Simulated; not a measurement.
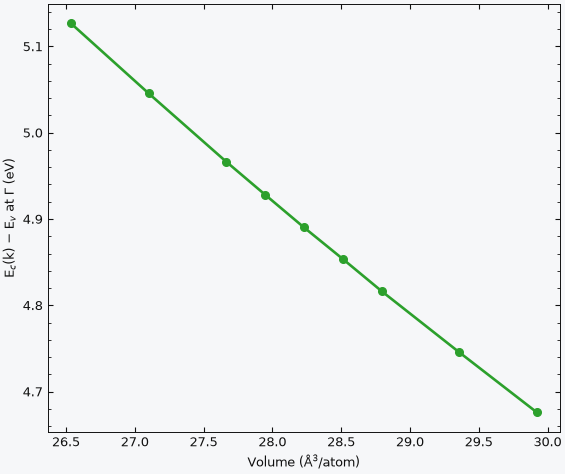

Lowest conduction level at Γ, counted from the valence-band top at X.

System: fluorite-type SrCl₂, space group Fm-3m (No. 225), 3 atoms in the primitive cell. The cell is scaled uniformly. Level of theory: LDA, all-electron LAPW, no spin polarisation, no spin-orbit coupling, 8×8×8 k mesh.

Question: How does this level move from 26.54 Å³/atom to 29.92 Å³/atom?

Answer: Γ falls by 0.45 eV.

Question: What is the deformation potential dE/d ln V?

Answer: A straight line against ln V has a slope of −3.8 eV at Γ.

The values:
```csv
volume,Γ (eV),pressure (GPa)
26.54 Å³/atom,5.13,−0.5
27.10 Å³/atom,5.05,−1.4
27.66 Å³/atom,4.97,−2.1
27.95 Å³/atom,4.93,−2.4
28.23 Å³/atom,4.89,−2.8
28.51 Å³/atom,4.85,−3.1
28.79 Å³/atom,4.82,−3.4
29.36 Å³/atom,4.75,−3.9
29.92 Å³/atom,4.68,−4.3
```

LDA, GGA and most meta-GGA functionals understate gaps.

Run times: 8 timed runs behind this (inputs of 3 atoms) needed 12 to 23 s of wall time each (median 14 s), on one thread of Arm Neoverse V1 or Arm Neoverse V2. The hosts were shared, and the program was a development build.
